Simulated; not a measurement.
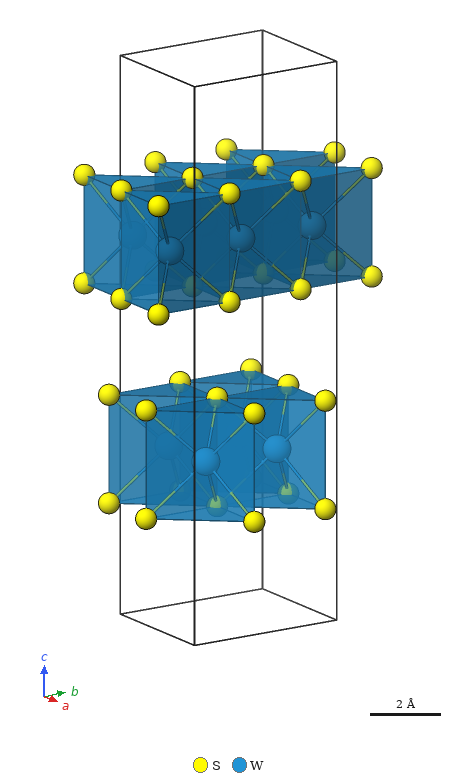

Fig. 1: The structure as given in the input (polyhedral view of the 2 × 2 repeat of the cell, with the vacuum cut short, seen slightly off an axis; polyhedra are completed across the faces of the cell). An atom can appear more than once, as a periodic image.

## Run report: WS$_{2}$, single-point calculation

- system: WS$_{2}$ (slab, 6 atoms in the cell)
- method: DFT PBE+D3(BJ), scalar-relativistic, plane waves, PAW, PAW set soft_1, no spin polarisation

The structure derives from an entry of the Crystallography Open Database. Figures and captions count atoms from 1; the log counts them from 0 in places.

The input:
```yaml
crystal:
  lattice:
    - [3.1595457497, 0.0, 0.0]
    - [-1.5797728749, 2.7362468836, 0.0]
    - [0.0, 0.0, 23.8042575719]
  atoms:
    - { symbol: S, position: [0.3333333333, 0.6666666667, 0.1890418126] }
    - { symbol: W, position: [0.6666666667, 0.3333333333, 0.2552511581] }
    - { symbol: S, position: [0.3333333333, 0.6666666667, 0.3214605103] }
    - { symbol: S, position: [0.6666666667, 0.6666666667, 0.4449678279] }
    - { symbol: W, position: [0.3333333333, 1.0, 0.5111771733] }
    - { symbol: S, position: [0.6666666667, 0.6666666667, 0.5773865255] }
basis:
  ecutwfc: 420
kpoints:
  mp_grid: { grid: [9, 9, 1] }
hamiltonian:
  xc: pbe
  pseudopotentials: { kind: paw, paw: { folder: soft_1 } }
  dispersion: d3bj
scf:
  occupations: { method: gaussian, width: 0.05 }
output:
  forces: true
  eigenvalues: true
  write_density: true
  write_potential: true
  elf: true
  volumetric_format: npy
efield:
  axis: 3
  dipole_correction: true
  ramp_width: 0.04
```

Machine: 1 thread of Arm Neoverse V1, 24 GiB of memory available, shared host.

Run as:
```bash
dft run input.yaml --threads 1 --pin off --max-ram 3072MiB --backend cpu --events-out ev --progress --plain --runs-dir out
```

Output:
```
Engine: dft, aarch64-unknown-linux-gnu
Pseudopotentials: kind: paw
Pseudopotential: S, paw, valence charge 6, recommended cutoff 420 eV (normal), [file]
Pseudopotential: W, paw, valence charge 14, recommended cutoff 420 eV (normal), [file]
Functional definition: PBE
  parameter kappa = 0.804
  parameter beta = 0.06672455060314922
  exchange = pbe_x(kappa = kappa, mu = beta*pi^2/3)
  correlation = pbe_c(beta = beta)
Crystal: 6 atoms, lattice volume = 205.795 Å³
Basis set: ecut = 420 eV, 3979 PW (Γ), exchange–correlation on 48×48×320 points (8 copies of the dense FFT grid, shifted against one another)
Bands: 32, of which v1, the nominal top of the filled ones, is band 26 counted from 1 (25 counted from 0)
Symmetry: 1 space group operations
k-points: 41 of 81 (time reversal used)
Non-local potential: S, projectors of the file, l = 0: 2, l = 1: 2, l = 2: 1
Non-local potential: W, projectors of the file, l = 0: 3, l = 1: 2, l = 2: 2, l = 3: 1
PAW form: soft (Blöchl's): semilocal exchange-correlation on the pseudo side does not see the compensation charge
PAW one-centre angular grid: S, 110 points (default); XC on 64 Gauss nodes
PAW one-centre angular grid: W, 590 points (default); XC on 64 Gauss nodes
Initial density: superposition of atomic densities (neutral atoms: chi_scale 0, normalization atom)
Initial wavefunctions: pseudopotential atomic-orbital guess
Functional: x = pbe(κ = 0.804, μ = 0.2195149727645171), c = pbe(β = 0.06672455060314922)
SCF iter   1: F=—  HF=-24387.947051 eV  |F-HF|=—  |Δ(HF+E_count)|=         —  Δρ=3.40e-2  dr2=2.69e0  ethr=3.10e-3  p=-0.000 e·Å  D=-9.01e-8 V/Å  ΔV_dip=0.00 eV  dr2_dipole=3.30e-8  V_vac-E_F(+/−)=5.53/5.53 eV  ⟨swp⟩=10.1  Hψ=7996  notcnv=0
efield: sawtooth ramp at fractional position 0.8632 (placed from the atoms, in the widest stretch of the axis that holds none; the zero of the levels goes with the place), width 0.0400; the density the first Hamiltonian is built on has a dipole p = -0.000 e·Å; the dipole correction subtracts the counter field D = -9.01e-8 V/Å, which shifts the + side's vacuum level by +0.00 eV against the − side's; the planar-averaged density in the ramp window peaks in size at 2.2e-7 e/Å³
preconditioner: auto → none  [insulator: Δε(μ)=1.376 eV  Ē_g=8.735 eV  σ=0.050 eV  W_gap=1.00  n_scr=16 (ndim 8)  ℏωp=15.5 eV  f_vac=0.468  D(μ)=0.00/eV (n_scr^D=0)  ε∞_Penn≈4.2]
SCF iter   2: F=—  HF=-24387.214252 eV  |F-HF|=—  |Δ(HF+E_count)|=   7.33e-1  Δρ=1.49e-2  dr2=5.34e-1  ethr=3.10e-3  p=-0.000 e·Å  D=-1.21e-4 V/Å  ΔV_dip=0.00 eV  dr2_dipole=9.63e-7  V_vac-E_F(+/−)=4.77/4.76 eV  ⟨swp⟩=3.9  Hψ=3620  notcnv=0  defer=61
SCF iter   3: F=—  HF=-24387.275001 eV  |F-HF|=—  |Δ(HF+E_count)|=   6.07e-2  Δρ=1.26e-2  dr2=9.31e-1  ethr=1.03e-3  p=0.001 e·Å  D=4.44e-4 V/Å  ΔV_dip=-0.01 eV  dr2_dipole=1.48e-5  V_vac-E_F(+/−)=4.16/4.17 eV  ⟨swp⟩=4.1  Hψ=2819  notcnv=0  defer=60
SCF iter   4: F=—  HF=-24387.131752 eV  |F-HF|=—  |Δ(HF+E_count)|=   1.43e-1  Δρ=5.46e-3  dr2=4.31e-2  ethr=1.03e-3  p=-0.001 e·Å  D=-5.38e-4 V/Å  ΔV_dip=0.01 eV  dr2_dipole=1.96e-5  V_vac-E_F(+/−)=4.61/4.60 eV  ⟨swp⟩=3.2  Hψ=2393  notcnv=0  defer=58
SCF iter   5: F=—  HF=-24387.127049 eV  |F-HF|=—  |Δ(HF+E_count)|=   4.70e-3  Δρ=7.94e-4  dr2=2.50e-3  ethr=8.29e-5  p=0.004 e·Å  D=3.58e-3 V/Å  ΔV_dip=-0.09 eV  dr2_dipole=9.32e-4  V_vac-E_F(+/−)=4.51/4.59 eV  ⟨swp⟩=2.1  Hψ=1857  notcnv=0  defer=58
SCF iter   6: F=—  HF=-24387.127297 eV  |F-HF|=—  |Δ(HF+E_count)|=   2.48e-4  Δρ=5.70e-4  dr2=3.87e-3  ethr=4.81e-6  p=-0.006 e·Å  D=-5.23e-3 V/Å  ΔV_dip=0.12 eV  dr2_dipole=1.93e-3  V_vac-E_F(+/−)=4.58/4.46 eV  ⟨swp⟩=3.0  Hψ=2523  notcnv=0  defer=58
SCF iter   7: F=—  HF=-24387.126790 eV  |F-HF|=—  |Δ(HF+E_count)|=   5.06e-4  Δρ=1.35e-4  dr2=5.99e-5  ethr=4.81e-6  p=-0.000 e·Å  D=-2.73e-6 V/Å  ΔV_dip=0.00 eV  dr2_dipole=1.55e-7  V_vac-E_F(+/−)=4.52/4.52 eV  ⟨swp⟩=2.0  Hψ=1654  notcnv=0  defer=58
SCF iter   8: F=—  HF=-24387.126718 eV  |F-HF|=—  |Δ(HF+E_count)|=   7.26e-5  Δρ=1.49e-4  dr2=5.67e-4  ethr=1.15e-7  p=-0.001 e·Å  D=-5.97e-4 V/Å  ΔV_dip=0.01 eV  dr2_dipole=2.33e-5  V_vac-E_F(+/−)=4.54/4.53 eV  ⟨swp⟩=3.2  Hψ=2782  notcnv=0  defer=58
SCF iter   9: F=—  HF=-24387.126664 eV  |F-HF|=—  |Δ(HF+E_count)|=   5.40e-5  Δρ=3.08e-5  dr2=1.52e-6  ethr=1.15e-7  p=0.000 e·Å  D=2.42e-5 V/Å  ΔV_dip=-0.00 eV  dr2_dipole=1.69e-7  V_vac-E_F(+/−)=4.53/4.53 eV  ⟨swp⟩=2.6  Hψ=2082  notcnv=0  defer=58
SCF iter  10: F=—  HF=-24387.126664 eV  |F-HF|=—  |Δ(HF+E_count)|=   3.48e-7  Δρ=1.64e-5  dr2=1.55e-6  ethr=2.93e-9  p=0.000 e·Å  D=1.22e-5 V/Å  ΔV_dip=-0.00 eV  dr2_dipole=1.42e-9  V_vac-E_F(+/−)=4.53/4.53 eV  ⟨swp⟩=3.5  Hψ=2856  notcnv=0  defer=58
SCF iter  11: F=—  HF=-24387.126664 eV  |F-HF|=—  |Δ(HF+E_count)|=   9.37e-8  Δρ=1.20e-5  dr2=8.23e-7  ethr=2.93e-9  p=-0.000 e·Å  D=-6.79e-6 V/Å  ΔV_dip=0.00 eV  dr2_dipole=1.02e-9  V_vac-E_F(+/−)=4.53/4.53 eV  ⟨swp⟩=2.0  Hψ=1821  notcnv=0  defer=58
SCF iter  12: F=—  HF=-24387.126664 eV  |F-HF|=—  |Δ(HF+E_count)|=   7.74e-8  Δρ=5.87e-6  dr2=1.56e-7  ethr=1.58e-9  p=-0.000 e·Å  D=-8.48e-6 V/Å  ΔV_dip=0.00 eV  dr2_dipole=5.98e-10  V_vac-E_F(+/−)=4.53/4.53 eV  ⟨swp⟩=2.1  Hψ=1519  notcnv=0  defer=58
SCF iter  13: F=-24387.126664 eV  HF=-24387.126664 eV  |F-HF|=4.46e-9  |Δ(HF+E_count)|=   1.42e-8  Δρ=1.56e-6  dr2=7.19e-9  ethr=1.92e-10  p=-0.000 e·Å  D=-3.06e-6 V/Å  ΔV_dip=0.00 eV  dr2_dipole=3.23e-10  V_vac-E_F(+/−)=4.53/4.53 eV  ⟨swp⟩=20.7  Hψ=11718  notcnv=0
SCF 1 converged in 13 iterations: F = -24387.126664 eV  dr2 = 7.19e-9
  greatest PAW one-centre occupation: 0.999 electrons in one spin orbital (limit 2), on the W atom at site 4 (counted from 0), in its partial waves of l = 0
```

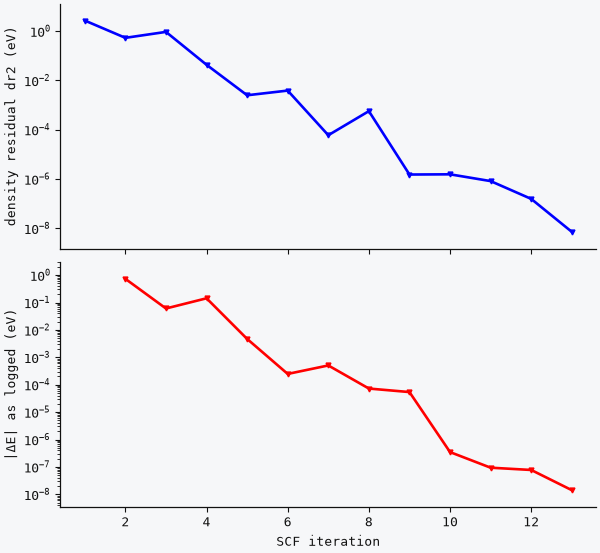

Fig. 2: Convergence of the self-consistent field: density residual dr2 and size of the energy change against the SCF iteration. The residual comes down, with one marked jump up, by a factor of about 9, at step 8.

```
SCF converged after 13 iterations
Free energy (F): -24387.126664 eV
Harris-Foulkes:  -24387.126664 eV  (|F-HF|=4.46e-9)
Internal energy: -24387.126664 eV  (E = F + TS)
E sigma→0 (E₀):  -24387.126664 eV
Fermi energy:    4.136041 eV
Dipole field:    D = 0.000021 V/Å  (p = 0.000024 e·Å, saw-weighted, corrected)
Work function:   Φ+ = 4.5268 eV   Φ− = 4.5273 eV
Levels:          The Fermi level and band energies are counted from a zero that moves with the ramp; work functions are not
--- Per-component energies (eV) ---
  E_band       = -794.723733
  E_kinetic    = 1269.280355
  E_local      = -34030.376169  (includes V_loc(G=0)·N_el)
  E_nonlocal   = 87.774720
  E_hartree    = 16518.215221
  E_xc         = -892.208641
  E_vxc        = -795.288262  (∫ρ·V_xc dr)
  E_paw        = -19589.422592  (= ΣΔE_a)
  E_vpaw       = -362.543242  (= ΣTr[D̂ρ^β])
  E_aug_tail   = 0.000309  (compensation charges beyond the density's cutoff)
  E_efield     = 0.000000  (sawtooth field / dipole correction)
  E_vefield    = 0.000000  (∫n·V_field dr)
  E_ewald      = 12251.824479
  E_disp       = -2.214345  (pairwise vdW)
  E_smearing   = -0.000000  (= −TS)
  E_closure    = 0.000000  (closes the sum)
  Σ components = -24387.126664   (vs F -24387.126664, Δ=0.00e0)
--- Forces (eV/Å), atoms counted from 1 ---
  atom   1  S      0.00297993    -0.00662522     0.00454254
  atom   2  W     -0.03970361     0.01935787     0.02777990
  atom   3  S     -0.11803730     0.00361287    -0.23027164
  atom   4  S      0.11803718    -0.00361274     0.23029476
  atom   5  W      0.03970382    -0.01935783    -0.02777225
  atom   6  S     -0.00297989     0.00662521    -0.00457845
  max |Σ_I F_I| component: 5.15e-6 eV/Å
--- Band table (eV; the first three rows and the last of 41) ---
  k-point 0: bands = ["-70.9801", "-70.9800", "-35.2495", "-35.2494", "-35.0679", "-35.0678", "-35.0670", "-35.0669", "-11.9647", "-11.8130", "-10.3845", "-10.1186", "-3.8222", "-3.1921", "0.1277", "0.1451", "0.1560", "0.1562", "0.1763", "1.3626", "1.3824", "1.3834", "1.4045", "1.4163", "2.6180", "3.4525", "5.8426", "5.8453", "5.9220", "5.9227", "5.9974", "5.9993"]
  k-point 1: bands = ["-70.9779", "-70.9778", "-35.2417", "-35.2416", "-35.1108", "-35.1107", "-35.0772", "-35.0771", "-11.7593", "-11.6056", "-10.3005", "-10.0457", "-3.5829", "-2.9473", "-0.3754", "-0.3549", "-0.1929", "0.3450", "0.3576", "0.5042", "1.0679", "1.0919", "1.3672", "1.8673", "2.5640", "3.2109", "5.4454", "5.6900", "5.7305", "5.8041", "5.8963", "5.9482"]
  k-point 2: bands = ["-70.9724", "-70.9723", "-35.2222", "-35.2222", "-35.2181", "-35.2180", "-35.1024", "-35.1023", "-11.1983", "-11.0407", "-10.0724", "-9.8482", "-3.0149", "-2.4154", "-1.3932", "-1.3209", "-0.9050", "-0.5217", "0.4401", "0.4681", "0.8469", "0.8727", "1.0440", "1.7074", "2.1537", "2.4423", "5.0032", "5.5017", "5.5302", "5.6197", "5.9556", "6.2963"]
  k-point 40: bands = ["-70.9630", "-70.9629", "-35.3770", "-35.3769", "-35.1879", "-35.1878", "-35.1667", "-35.1666", "-10.0074", "-9.8843", "-9.5814", "-9.4733", "-3.1744", "-3.0152", "-2.2073", "-2.0352", "-1.6225", "-1.1872", "-0.6109", "-0.3842", "0.6626", "0.7835", "0.9504", "1.0492", "2.1007", "2.2056", "5.3069", "5.6900", "6.1214", "6.1574", "6.6477", "6.8945"]
```

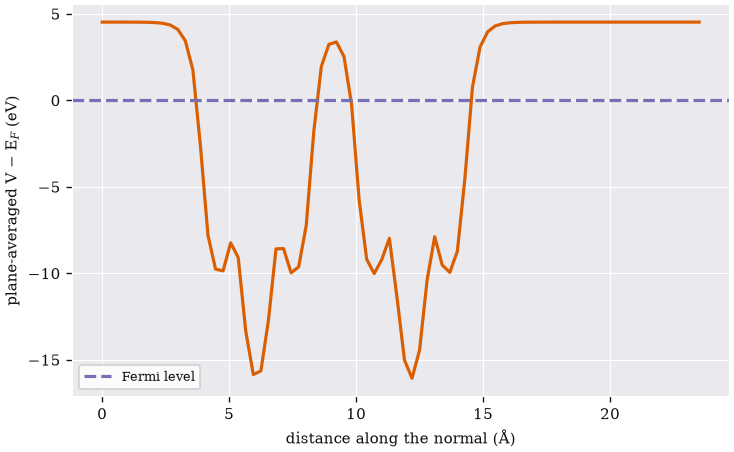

Fig. 3: Plane average of the electrostatic potential energy of an electron across the cell, from the Fermi level. The vacuum level lies 4.53 eV above the Fermi level.

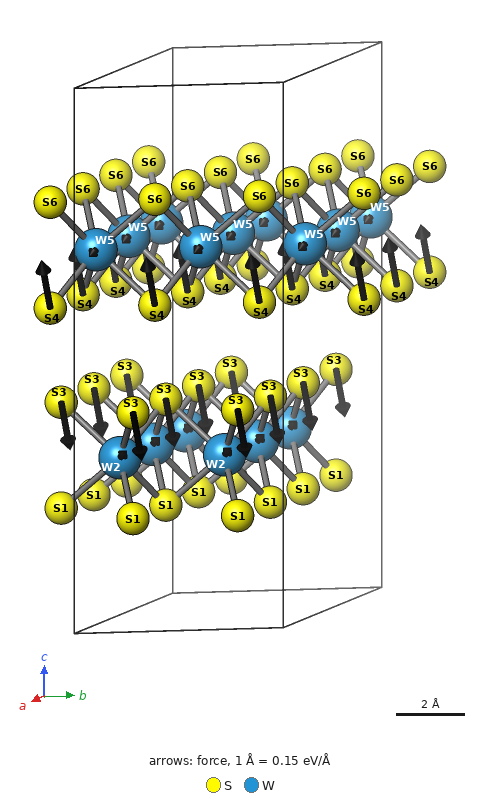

Fig. 4: Forces on the atoms as black arrows (ball-and-stick view of the 3 × 2 repeat of the cell, with the vacuum cut short, seen slightly off an axis; bonded neighbours outside the cell are drawn too; atoms are numbered from 1 in the order of the input); the smallest are left out. The largest act on S3, S4 (0.26 eV/Å). The geometry is not a stationary point of this energy.

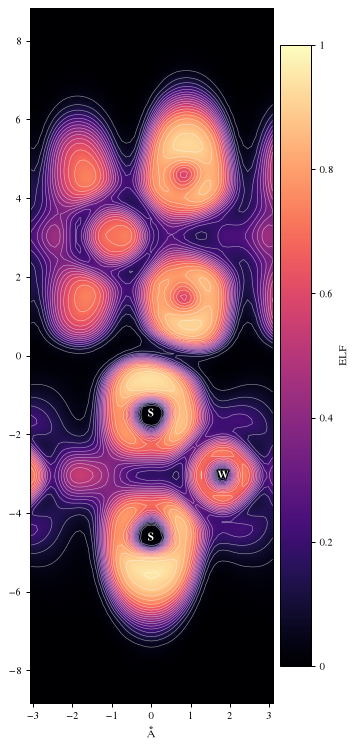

Fig. 5: Electron localisation function on the (110) plane of the calculation cell, a cut from vacuum to vacuum. W–S (2.41 Å): the ELF is about 0.50 at the midpoint. The strong features right at W lie inside the PAW spheres (semicore, d or f shells) and say nothing about bonding. In a PAW calculation such maps are meaningful between the atoms, not at the nuclei.

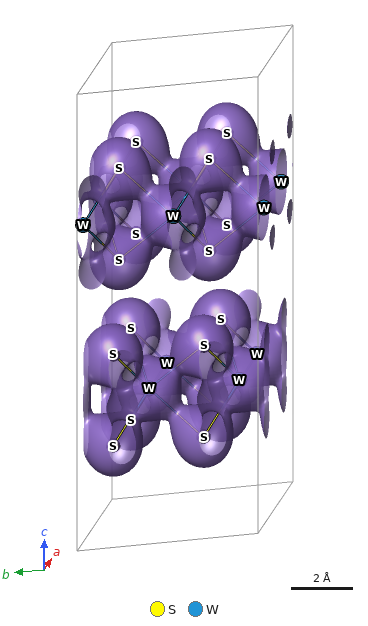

Fig. 6: Isosurface of the valence electron density at 0.5 e/Å³ (purple), seen at an oblique angle. Sticks mark near contacts. At this value the density is joined into sheets; it holds about 70 % of the electrons treated as valence (semicore included). On the grid the lowest density along these lines, outside the cores, is 0.63 e/Å³ (W–S, 2.41 Å).

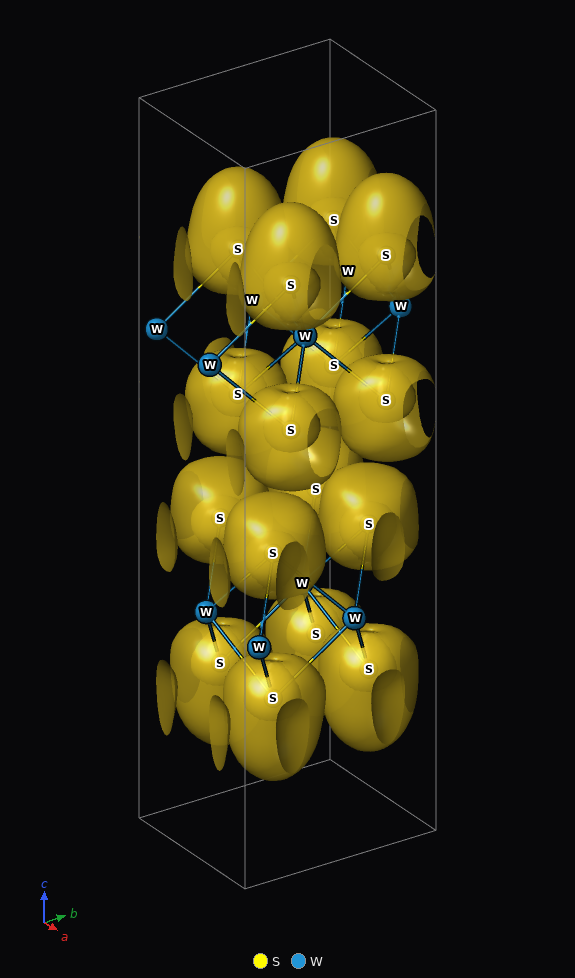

Fig. 7: Isosurface of the electron localisation function at 0.7 (yellow), seen slightly off an axis. Only the valence region is drawn (cores and ρ < 0.01 e/Å³ removed). Sticks mark near contacts. Profiles from the grid: W–S (2.41 Å): the ELF is about 0.50 at the midpoint.

Key numbers:

| quantity | value |
| --- | --- |
| outcome | converged |
| electrons treated | 52 |
| free energy | −24387.1267 eV |
| vacuum level above the Fermi level, top face | 4.53 eV |
| vacuum level above the Fermi level, bottom face | 4.53 eV |
| Fermi energy | 4.136 eV |
| gap on the k-point mesh | 1.37 eV |
| vacuum level above the Fermi level (upper face) | 4.53 eV |
| largest force (length of the vector) | 0.259 eV/Å |
| wall time | 40 s |
| peak memory | 0.48 GiB |

Notes:

Spin–orbit coupling is left out, which matters for W.
